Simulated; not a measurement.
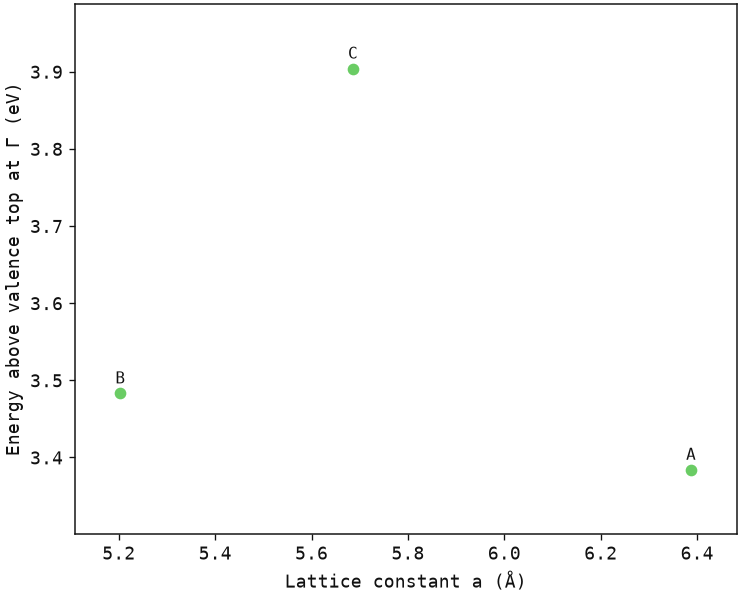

Lowest conduction level at Γ, counted from the valence-band top at Γ, for three rocksalt crystals against the lattice constant, each in its database cell. All by LAPW with LDA, without spin-orbit coupling, no moments; potentials: all-electron LAPW.

Which letter is which compound? They are MgS, BaS and CaS.

A is BaS; B is MgS; C is CaS.

How does the value at Γ change from Mg to Ba?

MgS 3.48, CaS 3.90 and BaS 3.38 eV: it doesn't move in one direction down the group.

```csv
compound,a (Å),k mesh,Γ (eV),smallest gap found (eV)
MgS,5.203,8×8×8,3.48,2.56
CaS,5.686,8×8×8,3.90,2.14
BaS,6.388,8×8×8,3.38,2.01
```

LDA, GGA and most meta-GGA functionals understate gaps. BaS: spin-orbit coupling is left out, which matters for Ba. In MgS, CaS and BaS the smallest gap lies off the points plotted.

Run times: 3 timed runs behind this (inputs of 2 atoms) needed 3.9 to 7.9 s of wall time each, on one thread of Arm Neoverse V1 (where recorded). Among them: LDA single point, 3.9 s. Some hosts were shared, and the program was a development build.
